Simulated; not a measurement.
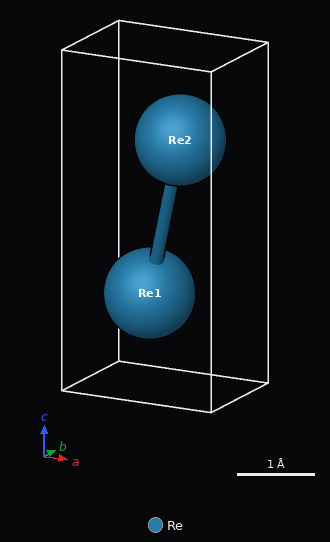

**Figure 1.** The input geometry of run 1 (ball-and-stick view of the cell of the calculation, seen slightly off an axis; atoms are numbered from 1 in the order of the input). Near neighbours in the crystal (not all of them lie inside the picture): Re has 12 Re at 2.76 to 2.77 Å.

**Re: a changed input and its effect**

System: Re (P6₃/mmc, 2 atoms in the cell).
Method of run 1: DFT PBE, scalar-relativistic, plane waves, PAW, no spin polarisation.

The structure derives from a Materials Project entry. Text and figures count atoms from 1; the logs count them from 0 in places.

### Input, run 1
```yaml
crystal:
  lattice:
    - [2.7748241524, 0.0, 0.0]
    - [-1.3874120762, 2.403068207, 0.0]
    - [0.0, 0.0, 4.4842238099]
  atoms:
    - { symbol: Re, position: [0.3333333333, 0.6666666667, 0.25] }
    - { symbol: Re, position: [0.6666666667, 0.3333333333, 0.75] }
basis:
  ecutwfc: 420
kpoints:
  mp_grid: { grid: [18, 18, 10] }
hamiltonian:
  xc: pbe
scf:
  occupations: { method: gaussian, width: 0.1 }
output:
  forces: true
  stress: true
  eigenvalues: true
```

Launched with:
```bash
dft run input.yaml --threads 1 --pin off --max-ram 1331MiB --backend cpu --events-out ev --progress --plain --runs-dir out
```

Hardware: 1 thread of an Arm (aarch64) CPU, shared host.

### Output, shortened to warnings, some set-up lines, iterations and results (run 1)
```
Basis set: ecut = 420 eV, 579 PW (Γ), exchange–correlation on 40×40×60 points (8 copies of the dense FFT grid, shifted against one another)
Symmetry: 24 space group operations
k-points: 222 of 3240
Initial density: superposition of atomic densities (neutral atoms: chi_scale 0, normalization atom), corrected by the library's trained network
[...]
SCF iter   1: F=—  HF=-21736.153005 eV  |F-HF|=—  |Δ(HF+E_count)|=         —  Δρ=7.73e-3  dr2=6.25e-3  ethr=1.77e-3  ⟨swp⟩=5.0  Hψ=18622  notcnv=0
SCF iter   2: F=—  HF=-21736.155658 eV  |F-HF|=—  |Δ(HF+E_count)|=   2.65e-3  Δρ=4.63e-3  dr2=2.36e-3  ethr=2.08e-5  ⟨swp⟩=1.5  Hψ=6541  notcnv=0
SCF iter   3: F=—  HF=-21736.156762 eV  |F-HF|=—  |Δ(HF+E_count)|=   1.10e-3  Δρ=2.50e-4  dr2=6.24e-6  ethr=7.88e-6  ⟨swp⟩=2.5  Hψ=5659  notcnv=0
SCF iter   4: F=—  HF=-21736.156731 eV  |F-HF|=—  |Δ(HF+E_count)|=   3.16e-5  Δρ=5.63e-5  dr2=4.65e-7  ethr=2.08e-8  ⟨swp⟩=2.1  Hψ=7039  notcnv=0
SCF iter   5: F=-21736.156731 eV  HF=-21736.156731 eV  |F-HF|=6.77e-9  |Δ(HF+E_count)|=   1.72e-8  Δρ=1.04e-5  dr2=1.94e-8  ethr=1.55e-9  ⟨swp⟩=2.9  Hψ=7700  notcnv=0
SCF iter   6: F=-21736.156731 eV  HF=-21736.156731 eV  |F-HF|=2.91e-11  |Δ(HF+E_count)|=   1.93e-9  Δρ=2.99e-6  dr2=7.90e-10  ethr=6.48e-11  ⟨swp⟩=2.1  Hψ=13767  notcnv=0
SCF 1 converged in 6 iterations: F = -21736.156731 eV  dr2 = 7.90e-10
SCF converged after 6 iterations
Free energy (F): -21736.156731 eV
Harris-Foulkes:  -21736.156731 eV  (|F-HF|=2.91e-11)
Internal energy: -21736.148498 eV  (E = F + TS)
E sigma→0 (E₀):  -21736.152614 eV
Entropy (-TS):   -0.008233 eV (-4.116 meV/atom)
Fermi energy:    23.529925 eV
--- Per-component energies (eV) ---
  E_band       = -155.645903
  E_kinetic    = 1081.099265
  E_local      = -1541.341533  (includes V_loc(G=0)·N_el)
  E_nonlocal   = 96.833290
  E_hartree    = 551.174981
  E_xc         = -807.719767
  E_vxc        = -607.851448  (∫ρ·V_xc dr)
  E_paw        = -17317.843063  (= ΣΔE_a)
  E_vpaw       = -286.735167  (= ΣTr[D̂ρ^β])
  E_aug_tail   = -0.000151  (compensation charges beyond the density's cutoff)
  E_ewald      = -3798.351520
  E_smearing   = -0.008233  (= −TS)
  E_closure    = -0.000000  (closes the sum)
  Σ components = -21736.156731   (vs F -21736.156731, Δ=0.00e0)
--- Forces (eV/Å), atoms counted from 1 ---
  atom   1  Re     0.00000000    -0.00000000     0.00000000
  atom   2  Re    -0.00000000     0.00000000     0.00000000
  max |Σ_I F_I| component: 2.31e-17 eV/Å
--- Stress (GPa, compression-positive) ---
       -0.001811       0.000000       0.000000
        0.000000      -0.001811      -0.000000
        0.000000      -0.000000      -0.002427
  P = ⅓ Tr σ = -0.0020 GPa (-0.020 kbar)
```

For run 2 the input was changed thus:
```diff
-    - [2.7748241524, 0.0, 0.0]
-    - [-1.3874120762, 2.403068207, 0.0]
-    - [0.0, 0.0, 4.4842238099]
+    - [2.7653363785, 0.0, 0.0]
+    - [-1.3826681893, 2.3948515538, 0.0]
+    - [0.0, 0.0, 4.47357663]
-    - { symbol: Re, position: [0.3333333333, 0.6666666667, 0.25] }
-    - { symbol: Re, position: [0.6666666667, 0.3333333333, 0.75] }
+    - { symbol: Re, position: [0.33333333, 0.66666667, 0.25] }
+    - { symbol: Re, position: [0.66666667, 0.33333333, 0.75] }
-  mp_grid: { grid: [18, 18, 10] }
+  mp_grid: { grid: [9, 9, 4] }
```

How does run 2 compare with run 1?

With the same functional and potentials, run 2 lies 3.6 meV per atom higher (other lines of the input change too). The pressure goes from 0.00 to 3.28 GPa. The volume per atom goes from 14.95 to 14.81 Å³. The number of SCF iterations is the same. The irreducible k-points go from 222 to 36.

### Output, shortened to warnings, some set-up lines, iterations and results (run 2)
```
Basis set: ecut = 420 eV, 579 PW (Γ), exchange–correlation on 40×40×60 points (8 copies of the dense FFT grid, shifted against one another)
Symmetry: 24 space group operations
k-points: 36 of 324
Initial density: superposition of atomic densities (neutral atoms: chi_scale 0, normalization atom), corrected by the library's trained network
[...]
SCF iter   1: F=—  HF=-21736.146145 eV  |F-HF|=—  |Δ(HF+E_count)|=         —  Δρ=7.95e-3  dr2=6.84e-3  ethr=1.77e-3  ⟨swp⟩=5.2  Hψ=3045  notcnv=0
SCF iter   2: F=—  HF=-21736.148464 eV  |F-HF|=—  |Δ(HF+E_count)|=   2.32e-3  Δρ=4.76e-3  dr2=2.57e-3  ethr=2.28e-5  ⟨swp⟩=1.4  Hψ=1036  notcnv=0
SCF iter   3: F=—  HF=-21736.149504 eV  |F-HF|=—  |Δ(HF+E_count)|=   1.04e-3  Δρ=2.44e-4  dr2=6.64e-6  ethr=8.56e-6  ⟨swp⟩=2.2  Hψ=948  notcnv=0
SCF iter   4: F=—  HF=-21736.149467 eV  |F-HF|=—  |Δ(HF+E_count)|=   3.74e-5  Δρ=5.74e-5  dr2=5.27e-7  ethr=2.21e-8  ⟨swp⟩=2.2  Hψ=1168  notcnv=0
SCF iter   5: F=-21736.149467 eV  HF=-21736.149467 eV  |F-HF|=5.02e-9  |Δ(HF+E_count)|=   9.52e-8  Δρ=1.17e-5  dr2=2.17e-8  ethr=1.76e-9  ⟨swp⟩=2.8  Hψ=1235  notcnv=0
SCF iter   6: F=-21736.149467 eV  HF=-21736.149467 eV  |F-HF|=5.82e-11  |Δ(HF+E_count)|=  1.53e-10  Δρ=2.59e-6  dr2=5.71e-10  ethr=7.23e-11  ⟨swp⟩=2.2  Hψ=2250  notcnv=0
SCF 1 converged in 6 iterations: F = -21736.149467 eV  dr2 = 5.71e-10
SCF converged after 6 iterations
Free energy (F): -21736.149467 eV
Harris-Foulkes:  -21736.149467 eV  (|F-HF|=5.82e-11)
Internal energy: -21736.140403 eV  (E = F + TS)
E sigma→0 (E₀):  -21736.144935 eV
Entropy (-TS):   -0.009063 eV (-4.532 meV/atom)
Fermi energy:    23.836010 eV
--- Per-component energies (eV) ---
  E_band       = -148.060866
  E_kinetic    = 1082.344679
  E_local      = -1526.535141  (includes V_loc(G=0)·N_el)
  E_nonlocal   = 96.972753
  E_hartree    = 547.204829
  E_xc         = -808.106015
  E_vxc        = -608.365015  (∫ρ·V_xc dr)
  E_paw        = -17317.956185  (= ΣΔE_a)
  E_vpaw       = -286.887663  (= ΣTr[D̂ρ^β])
  E_aug_tail   = -0.000155  (compensation charges beyond the density's cutoff)
  E_ewald      = -3810.065169
  E_smearing   = -0.009063  (= −TS)
  E_closure    = 0.000000  (closes the sum)
  Σ components = -21736.149467   (vs F -21736.149467, Δ=0.00e0)
--- Forces (eV/Å), atoms counted from 1 ---
  atom   1  Re     0.00000000     0.00000000     0.00000000
  atom   2  Re    -0.00000000    -0.00000000    -0.00000000
  max |Σ_I F_I| component: 4.63e-18 eV/Å
--- Stress (GPa, compression-positive) ---
        3.656824       0.000000       0.000000
        0.000000       3.656824      -0.000000
        0.000000      -0.000000       2.526863
  P = ⅓ Tr σ = 3.2802 GPa (32.802 kbar)
```

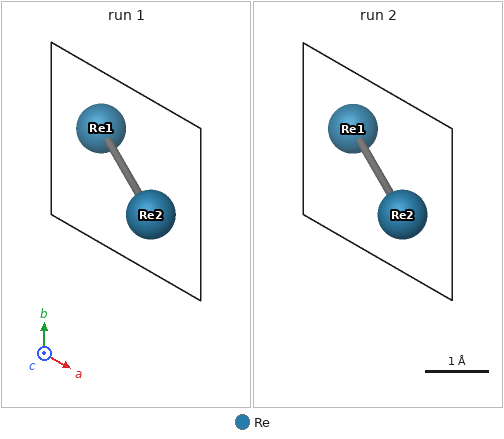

**Figure 2.** The two input geometries at one scale (ball-and-stick view of the cell of the calculation, along the c axis). The atoms keep their places relative to the cell (all moves are under 0.005 Å). Cell: a = b 2.775 → 2.765 Å (−0.3 %), c 4.484 → 4.474 Å (−0.2 %). Volume −0.9 %. Among the contacts that change: Re1–Re1 2.775 → 2.765 Å, Re1–Re2 2.756 → 2.748 Å.

### The two runs side by side

| quantity | run 1 | run 2 |
| --- | --- | --- |
| outcome | converged | converged |
| free energy per atom (eV) | −10868.0784 | −10868.0747 |
| energy per atom, smearing taken to zero (eV) | −10868.0763 | −10868.0725 |
| gap on the mesh (eV) | 0.00 | 0.00 |
| pressure (GPa) | 0.00 | 3.28 |
| volume per atom (Å³) | 14.95 | 14.81 |
| largest force (eV/Å) | 0.000 | 0.000 |
| SCF iterations | 6 | 6 |
| irreducible k-points | 222 | 36 |
| plane waves at Γ | 579 | 579 |
| wall time (shared host) | 10 s | 2.1 s |

For both runs: Spin–orbit coupling is left out, which matters for Re.
